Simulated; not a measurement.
# AlCr2B2: starts and ends of a spin-polarised SCF

Wanted: the lowest electronic state of AlCr2B2 in this cell. One SCF may end in a higher state, so several starts are tried. The cell (5 atoms) is AlCr$_{2}$B$_{2}$ in its deposited structure (space group Cmmm). Source: COD entry 4343334.

Method: DFT PBEsol, PAW, plane waves, scalar-relativistic.

## (1) Starting point

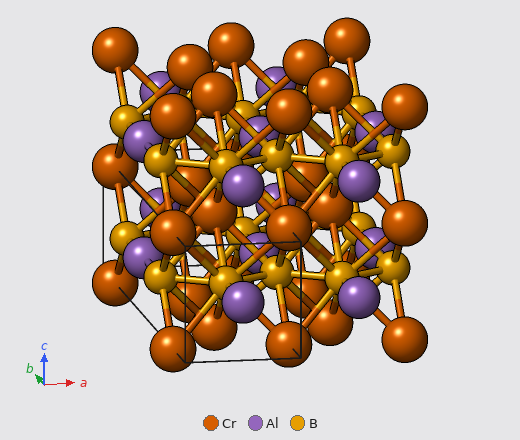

The starting structure, seen slightly off an axis (chromium orange, aluminium purple, boron amber). 2×1×2 cells are drawn. Atoms on the faces are drawn again on the opposite ones. The cell drawn here is the conventional one.

Structure file:

```xyz
5
Lattice="1.4687 -5.5256 0.0000 1.4687 5.5256 0.0000 0.0000 0.0000 2.9675" Properties=species:S:1:pos:R:3 pbc="T T T"
Cr    1.4687   -3.9027    0.0000
Cr    1.4687    3.9027    0.0000
Al    1.4687    0.0000    1.4837
B     1.4687   -2.2765    1.4837
B     1.4687    2.2765    1.4837
```

Atoms are counted from 1 in the order of input.yaml (B5 and so on).

Planned first: parallel moments, plain SCF; opposed moments +-, plain SCF; no spin polarisation; spin on, no moments given (the program may seed its own), plain SCF. Further starts follow from what these give.

“Plain SCF” means no search for lower states. Ends within 0.2 meV/atom and 0.1 μB count as one state.

Site moments are integrals over atomic spheres and don't add up to the total.

## (2) Parallel moments, plain SCF

input.yaml reads:

```yaml
crystal:
  lattice:
    - [1.46865, -5.52565, 0.0]
    - [1.46865, 5.52565, 0.0]
    - [0.0, 0.0, 2.9675]
  atoms:
    - { symbol: Cr, position: [0.85314, 0.14686, 0.0], spin: 3.0 }
    - { symbol: Cr, position: [0.14686, 0.85314, 0.0], spin: 3.0 }
    - { symbol: Al, position: [0.5, 0.5, 0.5] }
    - { symbol: B, position: [0.70599, 0.29401, 0.5] }
    - { symbol: B, position: [0.29401, 0.70599, 0.5] }
magnetization:
  spin_polarized: true
hamiltonian:
  xc: pbesol
  pseudopotentials: { kind: paw }
basis:
  ecutwfc: 420
kpoints:
  mp_grid: { grid: [7, 7, 7] }
scf:
  occupations: { method: fermi_dirac, width: 0.1 }
  lower_state_search: "off"
output:
  forces: true
  stress: true
```

What it wrote, shortened:

```text
[...]
Pseudopotentials: kind: paw
Pseudopotential: Cr, paw, valence charge 14, recommended cutoff 420 eV (normal), Cr.paw
Pseudopotential: Al, paw, valence charge 3, recommended cutoff 420 eV (normal), Al.paw
Pseudopotential: B, paw, valence charge 3, recommended cutoff 420 eV (normal), B.paw
Functional definition: PBEsol
[...]
Crystal: 5 atoms, lattice volume = 48.164 Å³
Basis set: ecut = 420 eV, 919 PW (Γ), exchange–correlation on 80×80×40 points (8 copies of the dense FFT grid, shifted against one another)
Bands: 27, of which v1, the nominal top of the filled ones, is band 19 counted from 1 (18 counted from 0)
Symmetry: 8 space group operations
Space group: Cmmm (ITA 65), of the structure as read, at distance tolerance 3.6e-5 Å
Magnetic group: BNS 65.481 (UNI 579), of the structure as read, at distance tolerance 3.6e-5 Å
k-points: 64 of 343
[...]
Starting moments: Σ|m| = 6 μB on 2 of 5 sites
[...]
SCF iter   1: F=—  HF=-7538.176130 eV  |F-HF|=—  |Δ(HF+E_count)|=         —  Δρ=2.37e-1 (↑2.37e-1 ↓7.13e-2)  dr2=4.49e1  dr2_m=5.08e0  M=1.927 μB ∫|m|=2.276 μB  β_m=0.30  ethr=3.10e-3  ⟨swp⟩=5.9  Hψ=14198  notcnv=0
[...]
spin=Collinear: Kerker preconditioning applied to the charge; magnetization (m = ρ↑ − ρ↓) channel mixes plain (no charge-response kernel on spin).
[...]
spin-set hold released at iteration 2 (the charge has settled, or the pull on large starting moments outlasts its swing): the magnetisation degrees of freedom join the quasi-Newton model from the next iteration; the mixer history was flushed
[...]
SCF iter  15: F=-7530.776914 eV  HF=-7530.776914 eV  |F-HF|=3.46e-11  |Δ(HF+E_count)|=  3.86e-10  Δρ=2.43e-7 (↑2.43e-7 ↓2.08e-7)  dr2=4.26e-11  dr2_m=9.32e-12  M=-0.000 μB ∫|m|=0.000 μB  ethr=4.50e-12  ⟨swp⟩=1.0  Hψ=9130  notcnv=0
WARN: the starting moments were not kept: the SCF closed with an absolute magnetisation of 1.1e-5 μB, where they sum to 6 μB in size (2 sites). That is at most 0.1 of that sum. Measured as dr2_m measures the in/out step, that magnetisation stands 5.4e-11 eV from none, at or under the [...]
SCF converged after 15 iterations
Magnetization: -0.0000 μB (18.5000 up, 18.5000 down)
Absolute magnetization: 0.0000 μB (∫|ρ↑−ρ↓|, with the PAW one-centre terms)
Spin contamination: 0.0000 ħ² per cell (⟨S²⟩ above its minimum at these occupations)
Per-site moments (μB) at R_I (Å): [(-4.374840242194871e-6, 0.9023725075920906), (-4.374840242194871e-6, 0.9023725075920906), (1.2580350475080395e-7, 0.9390386308875003), (3.716073857997934e-7, 0.7266497519974042), (3.7160738579979346e-7, 0.7266497519974042)]
Free energy (F): -7530.776914 eV
[...]
E sigma→0 (E₀):  -7530.732987 eV
Entropy (-TS):   -0.087854 eV (-17.571 meV/atom)
Fermi energy:    14.970747 eV
[...]
--- Forces (eV/Å), atoms counted from 1 ---
  atom   1  Cr     0.00000000     0.53323957     0.00000000
  atom   2  Cr     0.00000000    -0.53323957     0.00000000
  atom   3  Al     0.00000000     0.00000000     0.00000000
  atom   4  B      0.00000000    -0.03631152     0.00000000
  atom   5  B      0.00000000     0.03631152     0.00000000
[...]
--- Stress (GPa, compression-positive) ---
       -9.781512       0.000000       0.000000
        0.000000      -8.736694       0.000000
        0.000000       0.000000     -12.013665
  P = ⅓ Tr σ = -10.1773 GPa (-101.773 kbar)
```

Wall time 9.1 s (2 threads of an Arm CPU, shared host); peak memory 0.42 GiB.

End: non-magnetic, no gap on the k-mesh.

## (3) Opposed moments +-, plain SCF

Edit input.yaml of step 2 so:

```diff
@@ -7,3 +7,3 @@
     - { symbol: Cr, position: [0.85314, 0.14686, 0.0], spin: 3.0 }
-    - { symbol: Cr, position: [0.14686, 0.85314, 0.0], spin: 3.0 }
+    - { symbol: Cr, position: [0.14686, 0.85314, 0.0], spin: -3.0 }
     - { symbol: Al, position: [0.5, 0.5, 0.5] }
```

What it wrote, shortened:

```text
[... 11 lines as in an earlier run ...]
Symmetry: 4 space group operations
Space group: Amm2 (ITA 38), of the structure as read, at distance tolerance 3.6e-5 Å
Magnetic group: BNS 65.483 (UNI 581), of the structure as read, at distance tolerance 3.6e-5 Å
k-points: 64 of 343 (time reversal used)
[... 11 lines as in an earlier run ...]
Starting moments: Σ|m| = 6 μB on 2 of 5 sites
Starting magnetic order: antiferromagnet; an inversion exchanges its spin sublattices: spin-degenerate at every k-point
[... 2 lines as in an earlier run ...]
SCF iter   1: F=—  HF=-7538.362963 eV  |F-HF|=—  |Δ(HF+E_count)|=         —  Δρ=1.74e-1 (↑1.74e-1 ↓1.74e-1)  dr2=4.44e1  dr2_m=4.91e0  M=-0.000 μB ∫|m|=2.197 μB  β_m=0.30  ethr=3.10e-3  ⟨swp⟩=5.9  Hψ=14643  notcnv=0
[...]
[... 1 line as in an earlier run ...]
[...]
[... 1 line as in an earlier run ...]
[...]
SCF iter  14: F=-7530.776914 eV  HF=-7530.776914 eV  |F-HF|=1.65e-8  |Δ(HF+E_count)|=   1.13e-8  Δρ=2.81e-6 (↑2.81e-6 ↓2.76e-6)  dr2=1.69e-8  dr2_m=2.54e-11  M=0.000 μB ∫|m|=0.000 μB  ethr=2.16e-10  ⟨swp⟩=2.0  Hψ=10438  notcnv=0
WARN: the starting moments were not kept: the SCF closed with an absolute magnetisation of 1.8e-5 μB, where they sum to 6 μB in size (2 sites). That is at most 0.1 of that sum. Measured as dr2_m measures the in/out step, that magnetisation stands 1.6e-10 eV from none, at or under the [...]
SCF converged after 14 iterations
Magnetization: 0.0000 μB (18.5000 up, 18.5000 down)
Absolute magnetization: 0.0000 μB (∫|ρ↑−ρ↓|, with the PAW one-centre terms)
Spin contamination: 0.0000 ħ² per cell (⟨S²⟩ above its minimum at these occupations)
Per-site moments (μB) at R_I (Å): [(-4.91458518262209e-6, 0.9023725075920906), (9.84448385543954e-6, 0.9023725075920906), (-7.473772539456417e-8, 0.9390386308875003), (-1.1367196623633276e-7, 0.7266497519974042), (-2.584589768729092e-7, 0.7266497519974042)]
Free energy (F): -7530.776914 eV
[...]
E sigma→0 (E₀):  -7530.732987 eV
Entropy (-TS):   -0.087855 eV (-17.571 meV/atom)
Fermi energy:    14.970709 eV
[... 28 lines left out: energy terms, forces, stress ...]
```

Wall time 14 s (2 threads of an Arm CPU, shared host); peak memory 0.46 GiB.

This is the state of step 2 again (non-magnetic), after 14 iterations.

## (4) No spin polarisation

Edit input.yaml of step 3 so:

```diff
@@ -6,4 +6,4 @@
   atoms:
-    - { symbol: Cr, position: [0.85314, 0.14686, 0.0], spin: 3.0 }
-    - { symbol: Cr, position: [0.14686, 0.85314, 0.0], spin: -3.0 }
+    - { symbol: Cr, position: [0.85314, 0.14686, 0.0] }
+    - { symbol: Cr, position: [0.14686, 0.85314, 0.0] }
     - { symbol: Al, position: [0.5, 0.5, 0.5] }
@@ -11,4 +11,2 @@
     - { symbol: B, position: [0.29401, 0.70599, 0.5] }
-magnetization:
-  spin_polarized: true
 hamiltonian:
```

What it wrote, shortened:

```text
[... 10 lines as in an earlier run ...]
Bands: 24, of which v1, the nominal top of the filled ones, is band 19 counted from 1 (18 counted from 0)
[... 13 lines as in an earlier run ...]
[...]
[... 2 lines as in an earlier run ...]
SCF iter   1: F=—  HF=-7530.786770 eV  |F-HF|=—  |Δ(HF+E_count)|=         —  Δρ=1.06e-2  dr2=3.25e-2  ethr=1.77e-3  ⟨swp⟩=5.7  Hψ=6293  notcnv=0
[...]
SCF iter   7: F=-7530.776914 eV  HF=-7530.776914 eV  |F-HF|=5.13e-9  |Δ(HF+E_count)|=   9.75e-8  Δρ=3.62e-6  dr2=8.13e-9  ethr=2.70e-10  ⟨swp⟩=4.0  Hψ=4706  notcnv=0
[...]
SCF converged after 7 iterations
Free energy (F): -7530.776914 eV
[...]
E sigma→0 (E₀):  -7530.732987 eV
Entropy (-TS):   -0.087855 eV (-17.571 meV/atom)
Fermi energy:    14.970735 eV
[... 28 lines left out: energy terms, forces, stress ...]
```

Run time: 2.3 s. Hardware: 2 threads of an Arm CPU, shared host; peak memory 0.37 GiB.

This is the state of step 2 again (non-magnetic), after 7 iterations.

## (5) Spin on, no moments given (the program may seed its own), plain SCF

Edit input.yaml of step 4 so:

```diff
@@ -24 +24,3 @@
   stress: true
+magnetization:
+  spin_polarized: true
```

What it wrote, shortened:

```text
band count auto-derived: 28 (N_el = 37.0; filled up to band 19; 24 by the electrons, moments and atoms)
[... 10 lines as in an earlier run ...]
Bands: 28, of which v1, the nominal top of the filled ones, is band 19 counted from 1 (18 counted from 0)
[... 13 lines as in an earlier run ...]
[...]
[... 2 lines as in an earlier run ...]
SCF iter   1: F=—  HF=-7538.737466 eV  |F-HF|=—  |Δ(HF+E_count)|=         —  Δρ=1.37e-1 (↑1.37e-1 ↓1.37e-1)  dr2=4.15e1  dr2_m=0.00e0  M=0.000 μB ∫|m|=0.000 μB  β_m=0.30  ethr=3.10e-3  ⟨swp⟩=5.7  Hψ=7429  notcnv=0
[...]
[... 1 line as in an earlier run ...]
[...]
SCF iter  16: F=-7530.776914 eV  HF=-7530.776914 eV  |F-HF|=9.47e-9  |Δ(HF+E_count)|=   7.02e-8  Δρ=2.14e-6 (↑2.14e-6 ↓2.14e-6)  dr2=1.03e-8  dr2_m=0.00e0  M=0.000 μB ∫|m|=0.000 μB  ethr=2.70e-10  ⟨swp⟩=3.7  Hψ=4509  notcnv=0
[...]
this state was not tested for a lower state beside it, because too few of the mixer's solves of this state at the end of the SCF gave a reading for the test (the SCF was short, the solves that were read can be of a state that the SCF has left, the mixer's history had been emptied shortly [...]
SCF converged after 16 iterations
Magnetization: 0.0000 μB (18.5000 up, 18.5000 down)
Absolute magnetization: 0.0000 μB (∫|ρ↑−ρ↓|)
Spin contamination: 0.0000 ħ² per cell (⟨S²⟩ above its minimum at these occupations)
Per-site moments (μB) at R_I (Å): [(0.0, 0.9023725075920906), (0.0, 0.9023725075920906), (0.0, 0.9390386308875003), (0.0, 0.7266497519974042), (0.0, 0.7266497519974042)]
Free energy (F): -7530.776914 eV
[...]
E sigma→0 (E₀):  -7530.732988 eV
Entropy (-TS):   -0.087853 eV (-17.571 meV/atom)
Fermi energy:    14.970779 eV
[... 28 lines left out: energy terms, forces, stress ...]
```

It took 6.6 s on 2 threads of an Arm CPU, shared host; peak memory 0.42 GiB.

This is the state of step 2 again (non-magnetic), after 16 iterations.

(Part 1 of 2 ends here.)
